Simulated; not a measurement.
**PtS₂ (slab): density, localisation and related maps**

Input file:

```
crystal:
  lattice:
    - [7.1666166682, 0.0, 0.0]
    - [-3.5833083341, 6.2064720939, 0.0]
    - [0.0, 0.0, 18.4127432108]
  atoms:
    - { symbol: S, position: [0.3333333333, 0.1666666667, 0.4344817015] }
    - { symbol: S, position: [0.3333333333, 0.6666666667, 0.4344817015] }
    - { symbol: S, position: [0.8333333333, 0.1666666667, 0.4344817015] }
    - { symbol: S, position: [0.8333333333, 0.6666666667, 0.4344817015] }
    - { symbol: Pt, position: [0.0, 0.0, 0.5] }
    - { symbol: Pt, position: [0.0, 0.5, 0.5] }
    - { symbol: Pt, position: [0.5, 0.0, 0.5] }
    - { symbol: Pt, position: [0.5, 0.5, 0.5] }
    - { symbol: S, position: [0.1666666667, 0.3333333333, 0.5655182985] }
    - { symbol: S, position: [0.1666666667, 0.8333333333, 0.5655182985] }
    - { symbol: S, position: [0.6666666667, 0.3333333333, 0.5655182985] }
    - { symbol: S, position: [0.6666666667, 0.8333333333, 0.5655182985] }
basis:
  ecutwfc: 420
kpoints:
  mp_grid: { grid: [3, 3, 1] }
hamiltonian:
  xc: pbe
  dispersion: d3bj
scf:
  occupations: { method: gaussian, width: 0.05 }
output:
  forces: true
  eigenvalues: true
  write_density: true
  write_potential: true
  elf: true
  volumetric_format: npy
relax:
  adjacent_minimum: "off"
  f_tol: 0.03
  max_steps: 70
  constraints: [{ sites: [0, 1, 2, 3] }]
efield:
  axis: 3
  dipole_correction: true
  ramp_width: 0.04
```

Command:

```sh
dft run input.yaml --threads 2 --pin off --max-ram 5120MiB --backend cpu --events-out ev --progress --plain --runs-dir out
```

The fields are those of the relaxed geometry.

The calculation used DFT PBE+D3(BJ), scalar-relativistic, plane waves, PAW.

Core electrons are frozen (PAW), and the valence fields are smoothed inside the atomic spheres.

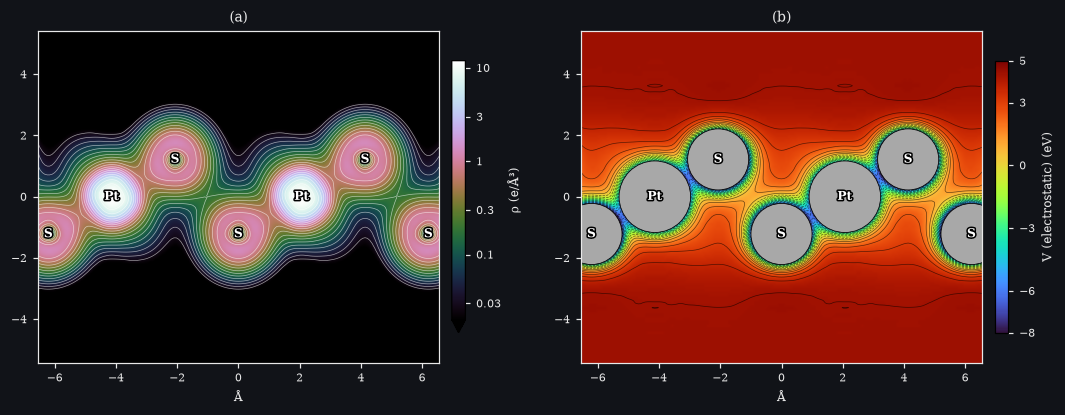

Figure 1. (a) valence charge density (pseudo); (b) electrostatic potential energy of an electron on the (110) plane of the calculation cell, a cut from vacuum to vacuum. Grey discs cover the atomic cores in the potential map.

Describe what can be read from this map.

- Atoms in the plane: S and Pt.
- Pt–S (2.40 Å): ρ at the midpoint is about 0.66 e/Å³.
- The density dies away to nearly zero in the vacuum.
- Outside the cores the potential energy rises away from the atoms and is highest in the vacuum; its zero is arbitrary.

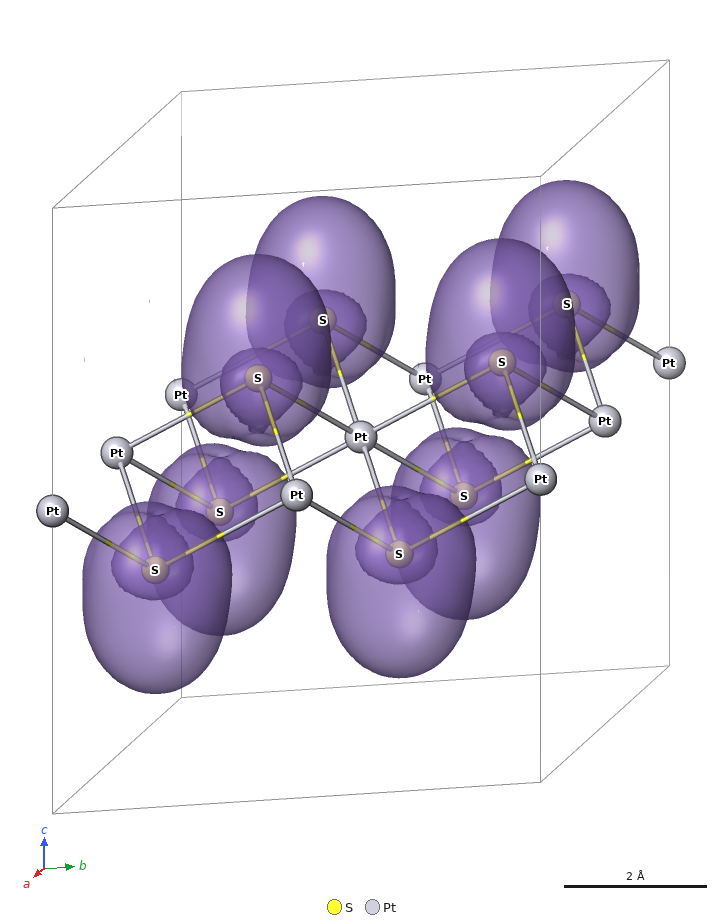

Figure 2. Isosurface of the electron localisation function at 0.7 (purple), seen slightly off an axis. Only the valence region is drawn (cores and ρ < 0.01 e/Å³ removed). Sticks mark near contacts.

Where are the electrons localised?

The ELF exceeds this value in eight regions wrapped around S (the valence shell of each), counted in one cell of 12 atoms. Counts are for one cell; the picture repeats the cell along the surface. Along the contacts the grid gives the following. Pt–S (2.40 Å): the ELF peaks at about 0.90 in the valence shell of S, 0.8 Å from its nucleus, and is about 0.45 at the midpoint.

Does the calculation make it a metal, or give it a gap?

It is gapped, with a Kohn–Sham gap of 2.0 eV at the computed k-points (the band edges may lie off the mesh, which would make the gap smaller).

Cost: a run of the PBE+D3(BJ) relaxation behind this (12 atoms in its input) took 19 s on 2 threads of Intel Xeon Platinum 8488C (Sapphire Rapids), with a peak memory of 1.1 GiB. The host was shared, so the time is rough. The program was a development build.
